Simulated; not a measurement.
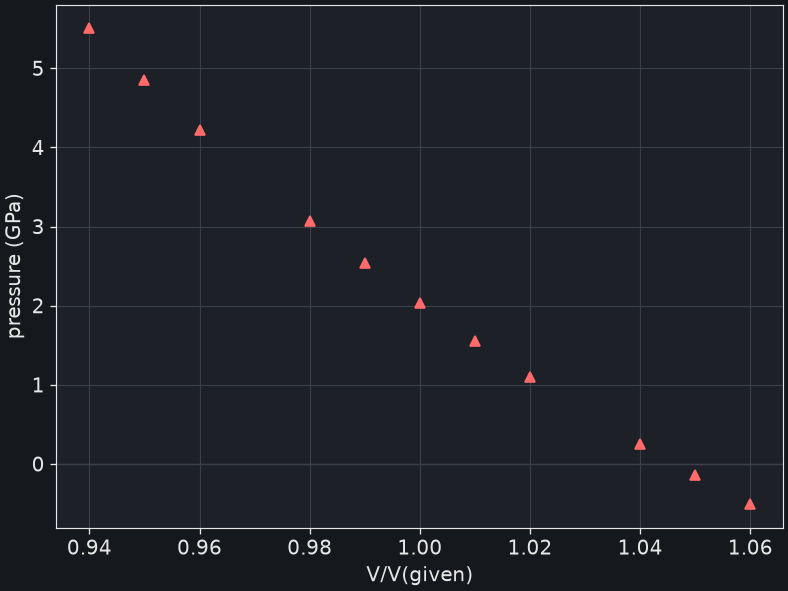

Method: periodic Kohn-Sham DFT of a crystal at fixed atoms, scaled to the stated factor times the given cell; pressure positive in compression. Level: PBE.

| setting | value |
| --- | --- |
| method | all-electron PAW |
| relativity | scalar |
| k mesh | 11×11×11 |
| occupations | Fermi–Dirac |
| smearing width | 0.08 eV |
| nucleus | Gaussian |

Structure:
```
CELL_PARAMETERS angstrom
0.00000 3.15650 3.15650
3.15650 0.00000 3.15650
3.15650 3.15650 0.00000
ATOMIC_POSITIONS crystal
Sn 0.00000 0.00000 0.00000
Te 0.50000 0.50000 0.50000
```

Pressure against V/V(given) for SnTe, space group Fm-3m (No. 225).

V(given) is 31.45 Å³/atom.

The pressure falls from 5.504 GPa at V/V(given) 0.94 to −0.505 GPa at 1.06, and changes sign near 1.05. The volume at zero pressure from a fit of the pressures is 32.9 Å³/atom. The bulk modulus from that fit is 40.5 GPa.

Limits of the calculation: no spin-orbit coupling on heavy atoms; small gap, it may come from the mesh.

Run times: 11 timed runs behind this (inputs of 2 atoms) took 7.2 to 22 s of wall time each (median 8.2 s), on one thread of Arm Neoverse V1 or Intel Xeon Platinum 8259CL (Skylake/Cascade Lake). The hosts were shared with other jobs. The program was a development build.
